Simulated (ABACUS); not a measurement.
Geometry relaxation of Ni (part 5 of 5)

The same run, continued: Ni (Fm-3m, 1 atom in the cell); Kohn-Sham DFT of a periodic cell, LDA, PseudoDojo NC SR 0.4.1 LDA standard, spin-polarised (ABACUS 3.10.1); cutoff 1333.36 eV, 10×10×10 k-mesh, fermi-dirac of 0.05 eV, collinear spins. The structure derives from a Materials Project entry.

Geometry of the input (Å; fractional positions):
```
0.0000  1.7376  1.7376
1.7376  0.0000  1.7376
1.7376  1.7376  0.0000
Ni 0.0000  0.0000  0.0000
```

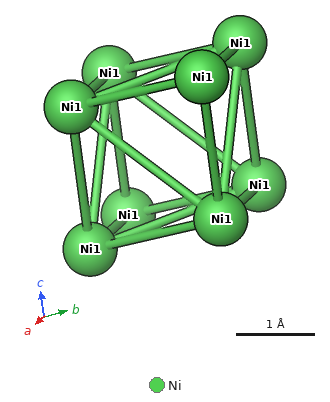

Figure 1. The geometry at step 4 of the log (ball-and-stick view of the cell of the calculation, seen slightly off an axis; atoms are numbered from 1 in the order of the input).

Output, continued
```
----------------------------------------------------------
 E_KohnSham     -335.3187161866      -4562.2451861823
 E_KS(sigma->0) -335.3181887091      -4562.2380094834
 E_Harris       -335.3177932675      -4562.2326292246
 E_band         -18.4046410780       -250.4079883060
 E_one_elec     -152.9448482139      -2080.9214154547
 E_Hartree      89.3354265146        1215.4708338594
 E_xc           -42.3551413046       -576.2712613382
 E_Ewald        -229.3530982277      -3120.5089898510
 E_entropy(-TS) -0.0010549549        -0.0143533978
 E_descf        0.0000000000         0.0000000000
 E_exx          0.0000000000         0.0000000000
 E_Fermi        1.4706725533         20.0095266177
----------------------------------------------------------

 charge density convergence is achieved
 final etot is -4562.24518618230 eV
 EFERMI = 20.00952661772 eV

 STATE ENERGY(eV) AND OCCUPATIONS    NSPIN == 2
SPIN UP :
 1/12 kpoint (Cartesian) = 0.00000 0.00000 0.00000 (1211 pws)
       1     -82.931640       0.001000
       2     -43.589647       0.001000
       3     -43.589647       0.001000
       4     -43.589647       0.001000
       5      10.358376       0.001000
       6      17.358885       0.001000
       7      17.358885       0.001000
       8      17.358885       0.001000
       9      18.675875       0.001000
      10      18.675875       0.001000
      11      44.271219       0.000000
      12      48.677805       0.000000
      13      48.677805       0.000000
      14      48.677805       0.000000

 2/12 kpoint (Cartesian) = 0.02918 0.02918 0.02918 (1185 pws)
       1     -82.926880       0.008000
       2     -43.618440       0.008000
       3     -43.593707       0.008000
       4     -43.593707       0.008000
       5      10.770304       0.008000
       6      17.247434       0.008000
       7      17.451918       0.008000
       8      17.451918       0.008000
       9      18.638627       0.008000
      10      18.638627       0.008000
      11      42.699128       0.000000
      12      45.835670       0.000000
      13      47.895620       0.000000
      14      47.895620       0.000000

 3/12 kpoint (Cartesian) = 0.05835 0.05835 0.05835 (1167 pws)
       1     -82.914406       0.008000
       2     -43.693513       0.008000
       3     -43.604326       0.008000
       4     -43.604326       0.008000
       5      11.931217       0.008000
       6      17.026820       0.008000
       7      17.602638       0.008000
       8      17.602638       0.008000
       9      18.650681       0.008000
      10      18.650681       0.008000
      11      37.728887       0.000000
      12      44.938515       0.000000
      13      46.889881       0.000000
      14      46.889881       0.000000

 4/12 kpoint (Cartesian) = 0.08753 0.08753 0.08753 (1161 pws)
       1     -82.898961       0.008000
       2     -43.785706       0.008000
       3     -43.617427       0.008000
       4     -43.617427       0.008000
       5      13.484348       0.008000
       6      17.103157       0.008000
       7      17.562835       0.008000
       8      17.562835       0.008000
       9      18.927464       0.008000
      10      18.927464       0.008000
      11      32.678102       0.000000
      12      43.984447       0.000000
      13      46.224007       0.000000
      14      46.224007       0.000000

 5/12 kpoint (Cartesian) = 0.11671 0.11671 0.11671 (1161 pws)
       1     -82.886444       0.008000
       2     -43.859812       0.008000
       3     -43.628006       0.008000
       4     -43.628006       0.008000
       5      14.474067       0.008000
       6      17.423565       0.008000
       7      17.423565       0.008000
       8      18.273509       0.008000
       9      19.290328       0.008000
      10      19.290328       0.008000
      11      28.362524       0.000000
      12      43.117197       0.000000
      13      45.897132       0.000000
      14      45.897132       0.000000

 6/12 kpoint (Cartesian) = 0.14588 0.14588 0.14588 (1170 pws)
       1     -82.881658       0.004000
       2     -43.888006       0.004000
       3     -43.632043       0.004000
       4     -43.632043       0.004000
       5      14.665615       0.004000
       6      17.359652       0.004000
       7      17.359652       0.004000
       8      19.447874       0.004000
       9      19.447874       0.004000
      10      19.510229       0.004000
      11      26.201119       0.000000
      12      42.781862       0.000000
      13      45.816067       0.000000
      14      45.816067       0.000000

[... levels at 18 further k points ...]

------------------------------------------------------------------------------------------
 TOTAL-FORCE (eV/Angstrom)
------------------------------------------------------------------------------------------
                       Ni1         0.0000000000         0.0000000000         0.0000000000
------------------------------------------------------------------------------------------

----------------------------------------------------------------
 TOTAL-STRESS (KBAR)
----------------------------------------------------------------
        -0.0630797025         0.0000000000        -0.0000000000
        -0.0000000000        -0.0630797025         0.0000000000
        -0.0000000000         0.0000000000        -0.0630797025
----------------------------------------------------------------
 TOTAL-PRESSURE: -0.063080 KBAR

 Largest gradient in force is 0.000000 eV/A.
 Threshold is 0.020000 eV/A.

 Largest gradient in stress is 0.063080 kbar.
 Threshold is 0.200000 kbar.

 Relaxation is converged!

 --------------------------------------------
 !FINAL_ETOT_IS -4562.2451861823001309 eV
 --------------------------------------------
```

Trajectory as extended XYZ (Å, eV, eV/Å), 9 frames, from step=0 to step=8
```
1
Lattice="0.0000 1.7376 1.7376 1.7376 0.0000 1.7376 1.7376 1.7376 0.0000" Properties=species:S:1:pos:R:3:forces:R:3 step=0 energy=-4562.23191 pressure_GPa=-9.61
Ni    0.0000    0.0000    0.0000    0.0000   0.0000   0.0000
1
Lattice="0.0000 1.6829 1.6829 1.6829 -0.0000 1.6829 1.6829 1.6829 0.0000" Properties=species:S:1:pos:R:3:forces:R:3 step=1 energy=-4562.22079 pressure_GPa=15.44
Ni    0.0000    0.0000    0.0000    0.0000   0.0000   0.0000
1
Lattice="0.0000 1.7140 1.7140 1.7140 -0.0000 1.7140 1.7140 1.7140 0.0000" Properties=species:S:1:pos:R:3:forces:R:3 step=2 energy=-4562.24518 pressure_GPa=-0.11
Ni    0.0000    0.0000    0.0000    0.0000   0.0000   0.0000
1
Lattice="0.0000 1.7137 1.7137 1.7137 -0.0000 1.7137 1.7137 1.7137 0.0000" Properties=species:S:1:pos:R:3:forces:R:3 step=3 energy=-4562.24519 pressure_GPa=-0.05
Ni    0.0000    0.0000    0.0000    0.0000   0.0000   0.0000
1
Lattice="0.0000 1.7137 1.7137 1.7137 -0.0000 1.7137 1.7137 1.7137 0.0000" Properties=species:S:1:pos:R:3:forces:R:3 step=4 energy=-4562.24519 pressure_GPa=-0.16
Ni    0.0000    0.0000    0.0000    0.0000   0.0000   0.0000
1
Lattice="0.0000 1.7137 1.7137 1.7137 -0.0000 1.7137 1.7137 1.7137 0.0000" Properties=species:S:1:pos:R:3:forces:R:3 step=5 energy=-4562.24519 pressure_GPa=-0.10
Ni    0.0000    0.0000    0.0000    0.0000   0.0000   0.0000
1
Lattice="0.0000 1.7137 1.7137 1.7137 -0.0000 1.7137 1.7137 1.7137 0.0000" Properties=species:S:1:pos:R:3:forces:R:3 step=6 energy=-4562.24519 pressure_GPa=-0.21
Ni    0.0000    0.0000    0.0000    0.0000   0.0000   0.0000
1
Lattice="0.0000 1.7137 1.7137 1.7137 -0.0000 1.7137 1.7137 1.7137 0.0000" Properties=species:S:1:pos:R:3:forces:R:3 step=7 energy=-4562.24519 pressure_GPa=-0.11
Ni    0.0000    0.0000    0.0000    0.0000   0.0000   0.0000
1
Lattice="0.0000 1.7137 1.7137 1.7137 -0.0000 1.7137 1.7137 1.7137 0.0000" Properties=species:S:1:pos:R:3:forces:R:3 step=8 energy=-4562.24519 pressure_GPa=-0.01
Ni    0.0000    0.0000    0.0000    0.0000   0.0000   0.0000
```

Key numbers

- outcome: converged
- space group (tolerance 0.01 Å): Fm-3m (225)
- electrons treated: 18
- free energy: −4562.2452 eV
- Fermi energy: 20.010 eV
- gap on the k-point mesh: none (metallic)
- net moment of the cell: 0.67 μB
- integrated absolute moment: 0.72 μB
- pressure: −0.01 GPa
- final volume: 10.07 Å³
- largest force (length of the vector) at the end: under 0.001 eV/Å
- final cell: a = 2.424 Å, b = 2.424 Å, c = 2.424 Å, α = 60.00°, β = 60.00°, γ = 60.00°
- hardware: 4 threads of Intel Xeon (Sapphire Rapids), 16 GiB of memory available, shared host
- wall time: 31 s (CPU time 2 min)
- peak memory: 0.36 GiB
